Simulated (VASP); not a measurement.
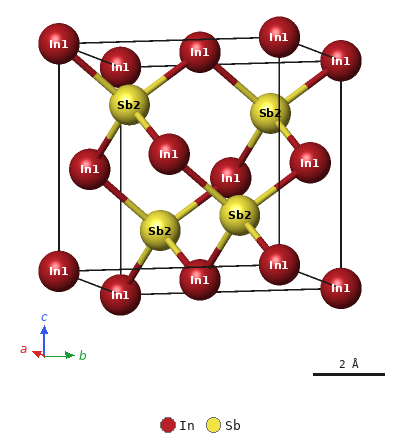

The structure as given in the input (ball-and-stick view of the cell 4 times as large as that of the calculation, set on its symmetry axes, seen at an oblique angle; atoms are numbered from 1 in the order of the input).

# Two runs on InSb

System: InSb (2 atoms in the cell).
Method of run 1: Kohn-Sham DFT of a periodic cell, PBEsol, VASP PAW PBE potentials, recommended, no spin polarisation (VASP 6.6.1).

The structure derives from a Materials Project entry. 

### INCAR, run 1
```
SYSTEM = InSb
PREC = Accurate
ENCUT = 700
EDIFF = 1E-6
ISMEAR = 0
SIGMA = 0.1
LREAL = .FALSE.
LASPH = .TRUE.
NELM = 100
ALGO = Normal
ISIF = 2
LWAVE = .FALSE.
LCHARG = .FALSE.
GGA = PS
```

### KPOINTS, run 1
```
regular mesh
0
G
  12 12 12
  0 0 0
```

### POSCAR, run 1
```
InSb
1.0
    0.0000000000      3.2604100000      3.2604100000
    3.2604100000      0.0000000000      3.2604100000
    3.2604100000      3.2604100000      0.0000000000
In Sb
1 1
Direct
    0.0000000000      0.0000000000      0.0000000000
    0.7500000000      0.7500000000      0.7500000000
```

Command:
```bash
cat potpaw_PBE.64/In_d/POTCAR potpaw_PBE.64/Sb/POTCAR > POTCAR
mpirun -np 1 vasp_std > vasp.out
```

Hardware: 1 thread of Intel Xeon (Sapphire Rapids), 64 GiB of memory available, shared host.

### OSZICAR and lines of OUTCAR (run 1)
```
N       E                     dE             d eps       ncg     rms          rms(c)
DAV:   1     0.122636356289E+03    0.12264E+03   -0.95285E+03  1872   0.171E+03
DAV:   2     0.100986684347E+01   -0.12163E+03   -0.11864E+03  1937   0.347E+02
DAV:   3    -0.759971029986E+01   -0.86096E+01   -0.85111E+01  2472   0.940E+01
DAV:   4    -0.783058345100E+01   -0.23087E+00   -0.23076E+00  2119   0.179E+01
DAV:   5    -0.784224356488E+01   -0.11660E-01   -0.11660E-01  2839   0.348E+00    0.393E+00
DAV:   6    -0.772374689279E+01    0.11850E+00   -0.20575E-01  2566   0.835E+00    0.222E+00
DAV:   7    -0.770158957234E+01    0.22157E-01   -0.73482E-02  2467   0.323E+00    0.617E-01
DAV:   8    -0.770079043415E+01    0.79914E-03   -0.77207E-03  2505   0.121E+00    0.257E-01
DAV:   9    -0.770114978006E+01   -0.35935E-03   -0.68612E-04  2125   0.283E-01    0.659E-02
DAV:  10    -0.770115800483E+01   -0.82248E-05   -0.33007E-05  2567   0.492E-02    0.330E-02
DAV:  11    -0.770118007213E+01   -0.22067E-04   -0.34764E-05  2032   0.521E-02    0.189E-02
DAV:  12    -0.770118060771E+01   -0.53558E-06   -0.76530E-07  1564   0.860E-03
   1 F= -.77011806E+01 E0= -.77011069E+01  d E =-.147334E-03
[... from OUTCAR:]
  free energy    TOTEN  =        -7.70118061 eV
  energy without entropy =       -7.70103327  energy(sigma->0) =       -7.70110694
 E-fermi :   4.8160     XC(G=0):  -8.7873     alpha+bet :-10.0406
  free  energy   TOTEN  =        -7.7011806077 eV
  energy  without entropy=       -7.7010332736  energy(sigma->0) =       -7.70110694
```

For run 2 the input was changed thus:
```diff
-ENCUT = 700
+ENCUT = 520
-GGA = PS
+METAGGA = R2SCAN
+LMIXTAU = .TRUE.
```

Predict how the results change.

The total energies belong to different methods, so their difference says nothing on which is more stable or more accurate. The pressure goes from 0.00 to 0.74 GPa. The functional changes from PBEsol to R2SCAN. The SCF takes 23 iterations against 12. The plane waves at Γ go from 2936.0 to 1893.0. On the same kind of shared host run 2 took about 3.9 times as long.

### OSZICAR and lines of OUTCAR (run 2)
```
N       E                     dE             d eps       ncg     rms          rms(c)
DAV:   1     0.702567453093E+02    0.70257E+02   -0.82249E+03  1872   0.140E+03
DAV:   2    -0.439969391460E+02   -0.11425E+03   -0.11177E+03  1967   0.315E+02
DAV:   3    -0.516377886073E+02   -0.76408E+01   -0.75837E+01  2442   0.911E+01
DAV:   4    -0.518497071591E+02   -0.21192E+00   -0.21184E+00  2296   0.176E+01
DAV:   5    -0.518597140984E+02   -0.10007E-01   -0.10007E-01  2721   0.308E+00    0.528E+00
DAV:   6    -0.487962697607E+02    0.30634E+01   -0.17028E+00  2242   0.289E+01    0.284E+00
DAV:   7    -0.486702453091E+02    0.12602E+00   -0.51959E-01  1907   0.106E+01    0.142E+00
DAV:   8    -0.488247209274E+02   -0.15448E+00   -0.37885E-01  1907   0.689E+00    0.969E-01
DAV:   9    -0.487430483864E+02    0.81673E-01   -0.39794E-02  2012   0.272E+00    0.644E-01
DAV:  10    -0.487548906117E+02   -0.11842E-01   -0.85144E-03  1982   0.106E+00    0.103E+00
DAV:  11    -0.487632383660E+02   -0.83478E-02   -0.33776E-02  1908   0.168E+00    0.353E-01
DAV:  12    -0.487654117195E+02   -0.21734E-02   -0.62505E-03  2212   0.547E-01    0.248E-01
DAV:  13    -0.487660399504E+02   -0.62823E-03   -0.42666E-04  1957   0.191E-01    0.292E-01
DAV:  14    -0.487659745321E+02    0.65418E-04   -0.30424E-05  2235   0.413E-02    0.308E-01
DAV:  15    -0.487659843219E+02   -0.97898E-05   -0.14834E-04  1892   0.124E-01    0.273E-01
DAV:  16    -0.487624444838E+02    0.35398E-02   -0.78099E-03  2017   0.125E+00    0.847E-01
DAV:  17    -0.487656755550E+02   -0.32311E-02   -0.35168E-03  1872   0.610E-01    0.502E-01
DAV:  18    -0.487658508556E+02   -0.17530E-03   -0.30283E-04  2127   0.195E-01    0.228E-01
DAV:  19    -0.487658202677E+02    0.30588E-04   -0.52560E-05  1872   0.126E-01    0.568E-02
DAV:  20    -0.487658661128E+02   -0.45845E-04   -0.34209E-05  1872   0.770E-02    0.295E-02
DAV:  21    -0.487658626703E+02    0.34425E-05   -0.12904E-05  1947   0.580E-02    0.107E-02
DAV:  22    -0.487658691167E+02   -0.64464E-05   -0.52816E-06  1922   0.269E-02    0.147E-02
DAV:  23    -0.487658690117E+02    0.10505E-06   -0.38921E-07  1261   0.526E-03
   1 F= -.48765869E+02 E0= -.48765824E+02  d E =-.898970E-04
[... from OUTCAR:]
  free energy    TOTEN  =       -48.76586901 eV
  energy without entropy =      -48.76577911  energy(sigma->0) =      -48.76582406
 E-fermi :   4.8111     XC(G=0):  -9.1565     alpha+bet :-10.0406
  free  energy   TOTEN  =       -48.7658690117 eV
  energy  without entropy=      -48.7657791146  energy(sigma->0) =      -48.76582406
```

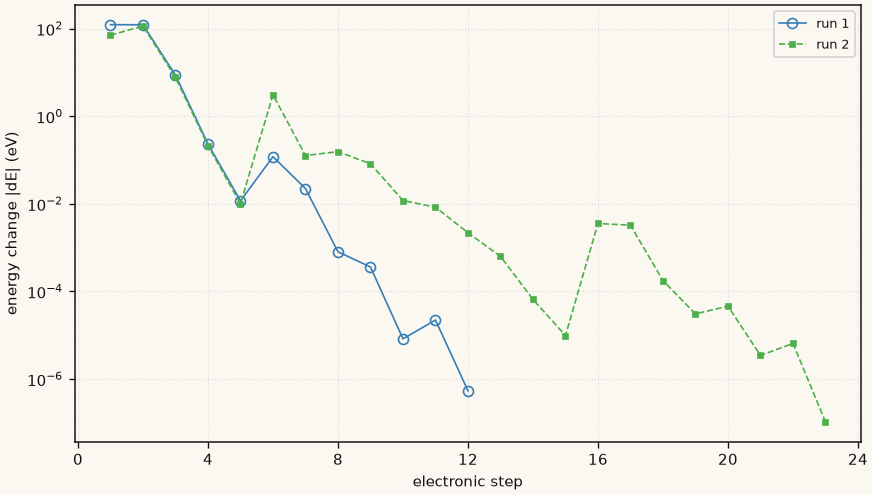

Convergence of the two runs: energy change |dE| against the electronic step. Run 1 takes 12 steps in all, and run 2 takes 23.

### The two runs side by side

| quantity | run 1 | run 2 |
| --- | --- | --- |
| outcome | converged | converged |
| free energy per atom (eV) | −3.8506 | −24.3829 |
| pressure (GPa) | 0.00 | 0.74 |
| largest force (eV/Å) | 0.000 | 0.000 |
| SCF iterations | 12 | 23 |
| irreducible k-points | 72 | 72 |
| plane waves at Γ | 2936 | 1893 |

Wall time of the runs with 2 atoms in the input: PBEsol single point, 51 s; r2SCAN single point, 3.3 min. They ran on one MPI rank of Intel Xeon Platinum 8488C (Sapphire Rapids). This isn't a like-for-like benchmark. The machines were shared with other jobs, which can slow a run.
